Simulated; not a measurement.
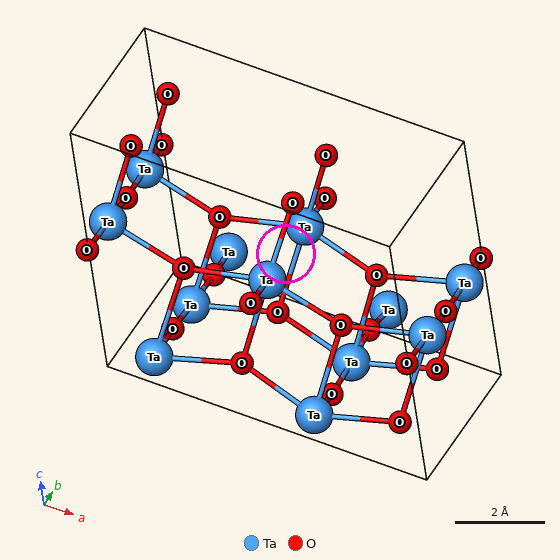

Ball-and-stick representation of a periodic structure, projected slightly off an axis. Thin lines show the supercell, with boundary atoms drawn in all their periodic places. The host is Ta₂O₅, in a cell of 28 sites, and the cell is neutral. A ring marks the defect's site.

> Where does the cell differ from the host, and how?

An oxygen vacancy. Around the empty site lie two Ta at about 2.0 Å.

The atoms were relaxed in the host's cell with DFT PBEsol, scalar-relativistic, plane waves, PAW.

Run time: the PBEsol relaxation behind this (27 atoms in its input) took 39 s of wall time on 4 threads of Arm Neoverse V2, with a peak memory of 1.4 GiB. The machine was shared, and the program was a development build.
